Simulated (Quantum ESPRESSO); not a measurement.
## MgS: 7 runs along one coordinate

System: MgS (Fm-3m, 2 atoms in the cell).
Method: Kohn-Sham DFT of a periodic cell, PBEsol, GBRV 1.5 PBEsol, no spin polarisation (Quantum ESPRESSO 7.5).

The 7 runs differ only in the geometry, by an even scaling of the cell at fixed fractional positions. The structure derives from an entry of the Crystallography Open Database.

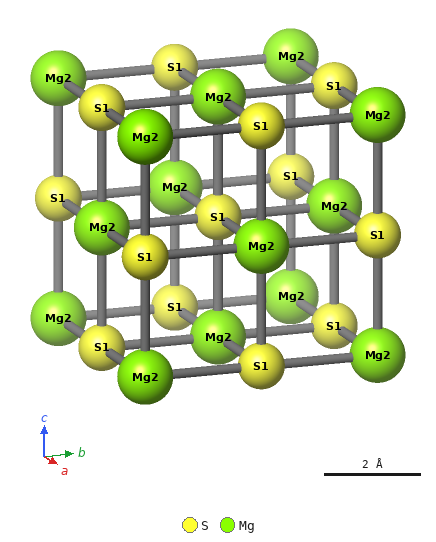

Figure 1. The structure of run 4 (ball-and-stick view of the cell 4 times as large as that of the calculation, set on its symmetry axes, seen slightly off an axis; atoms are numbered from 1 in the order of the input). An atom can appear more than once, as a periodic image.

## The input of run 4
```
&CONTROL
  calculation = 'scf'
  prefix = 'pwscf'
  outdir = './tmp'
  pseudo_dir = './pseudo'
  tprnfor = .true.
  tstress = .true.
  disk_io = 'low'
/
&SYSTEM
  ibrav = 0
  nat = 2
  ntyp = 2
  ecutwfc = 45
  ecutrho = 360
  nbnd = 14
  occupations = 'smearing'
  smearing = 'fd'
  degauss = 0.00367493
/
&ELECTRONS
  conv_thr = 4d-10
  electron_maxstep = 120
  mixing_beta = 0.5
/
ATOMIC_SPECIES
S     32.0600 s_pbesol_v1.4.uspp.F.UPF
Mg    24.3050 mg_pbesol_v1.4.uspp.F.UPF
CELL_PARAMETERS angstrom
   0.0000000000    2.6016500000    2.6016500000
   2.6016500000    0.0000000000    2.6016500000
   2.6016500000    2.6016500000    0.0000000000
ATOMIC_POSITIONS crystal
S      0.5000000000    0.5000000000    0.5000000000
Mg     0.0000000000    0.0000000000    0.0000000000
K_POINTS automatic
9 9 9 0 0 0
```

## File pp_density.in of run 4
```
&INPUTPP
  prefix = 'pwscf'
  outdir = './tmp'
  filplot = 'density.dat'
  plot_num = 0
/
&PLOT
  nfile = 1
  filepp(1) = 'density.dat'
  iflag = 3
  output_format = 6
  fileout = 'density.cube'
/
```

## File pp_potential.in of run 4
```
&INPUTPP
  prefix = 'pwscf'
  outdir = './tmp'
  filplot = 'potential.dat'
  plot_num = 11
/
&PLOT
  nfile = 1
  filepp(1) = 'potential.dat'
  iflag = 3
  output_format = 6
  fileout = 'potential.cube'
/
```

Command:
```bash
OMP_NUM_THREADS=1 mpirun -n 2 pw.x -nk 2 -in pw.in > pw.out
OMP_NUM_THREADS=1 mpirun -n 1 pp.x -in pp_density.in > pp_density.out
OMP_NUM_THREADS=1 mpirun -n 1 pp.x -in pp_potential.in > pp_potential.out
```

Lattice vectors (Å) and fractional positions of run 4:
```
   0.000000    2.601650    2.601650
   2.601650    0.000000    2.601650
   2.601650    2.601650    0.000000
S   0.500000  0.500000  0.500000
Mg  0.000000  0.000000  0.000000
```

Run 6 has the same physical settings and fractional positions; its lattice vectors (Å) are:
```
   0.000000    2.635886    2.635886
   2.635886    0.000000    2.635886
   2.635886    2.635886    0.000000
```

## Results, with one run withheld

| run | volume per atom (Å³) | free energy per atom, from the lowest run given (meV) | pressure (GPa) | gap on the mesh (eV) |
| --- | --- | --- | --- | --- |
| 1 | 16.553 | 10.23 | 4.15 | 2.96 |
| 2 | 16.905 | 3.11 | 2.23 | 2.92 |
| 3 | 17.257 | 0.00 | 0.50 | 2.88 |
| 4 | 17.609 | 0.50 | −1.06 | 2.84 |
| 5 | 17.962 | 4.25 | −2.47 | 2.79 |
| 6 | 18.314 | ? | ? | ? |
| 7 | 18.666 | 20.32 | −4.88 | 2.71 |

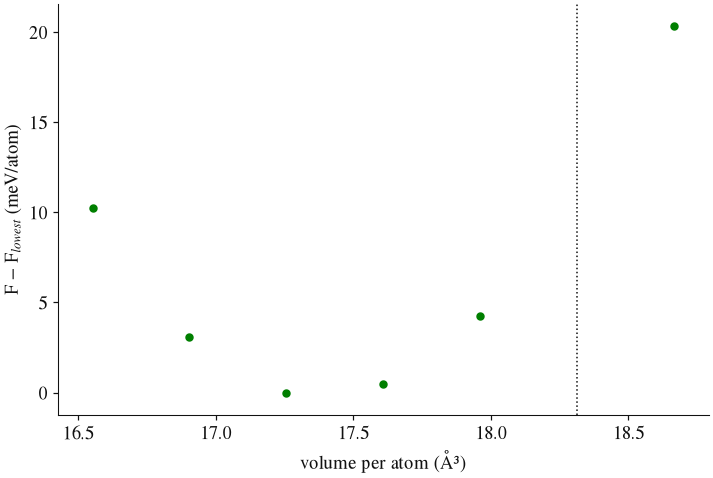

Figure 2. Free energy per atom of the runs given; the dotted line marks run 6.

Fit the runs given and predict run 6.

A cubic polynomial in V^(−2/3) (the Birch–Murnaghan form), fitted to the 6 runs given, misses them by at most 0.01 meV per atom. With x = V^(−2/3) − 0.14853 Å⁻², it reads F = −0.11202 − 430.7 x + 4.2933e+05 x² + 53688 x³ (meV per atom). At run 6 it gives 10.96 meV per atom, and the run itself gives 10.96. The slope of the fit gives a pressure −dF/dV of −3.68 GPa there, and the run prints −3.73 GPa. The two needn't agree exactly: the fit is approximate, and the printed stress carries an error of its own. The fit has its minimum at 17.381 Å³ per atom, where V d²F/dV² gives 78.1 GPa: the bulk modulus at this level, since symmetry fixes the shape and the positions. The gap on the mesh goes, without turning, from 2.96 eV in run 1 to 2.71 eV in run 7; run 6 has 2.75 eV. These are gaps of this functional on this mesh, which can miss the band edges; they aren't the measured gap.

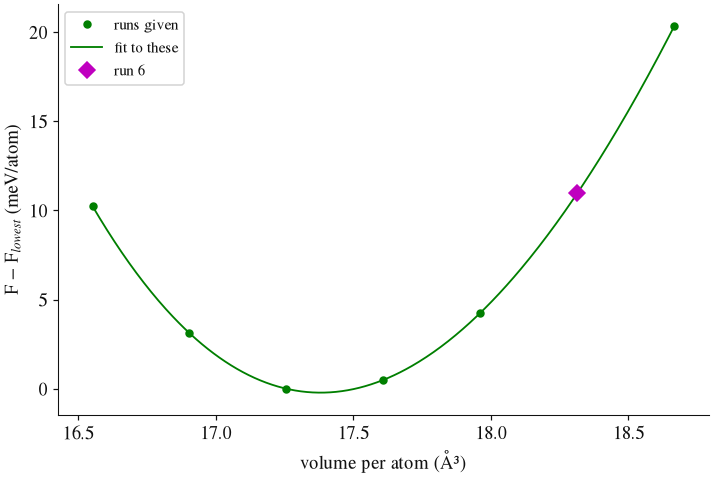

Figure 3. The fit and the withheld run.

## Some lines of the output (run 6)
```
[...]
     unit-cell volume          =     247.1761 (a.u.)^3
     number of k points=    35  Fermi-Dirac smearing, width (Ry)=  0.0037
     total energy              =    -149.31882164 Ry
     total energy              =    -149.34449683 Ry
     total energy              =    -149.34450240 Ry
     total energy              =    -149.34459078 Ry
     total energy              =    -149.34459773 Ry
     total energy              =    -149.34459837 Ry
     total energy              =    -149.34459838 Ry
     the Fermi energy is     6.7138 ev
!    total energy              =    -149.34459838 Ry
     The total energy is F=E-TS. E is the sum of the following terms:
     Computing stress (Cartesian axis) and pressure
          total   stress  (Ry/bohr**3)                   (kbar)     P=      -37.32
```

Cost: 7 timed runs behind this (PBEsol single point; inputs of 2 atoms) took 6.7 to 10 s of wall time each (median 7.5 s), on 2 MPI ranks of Arm Neoverse V2. The hosts were shared, so the times are rough.
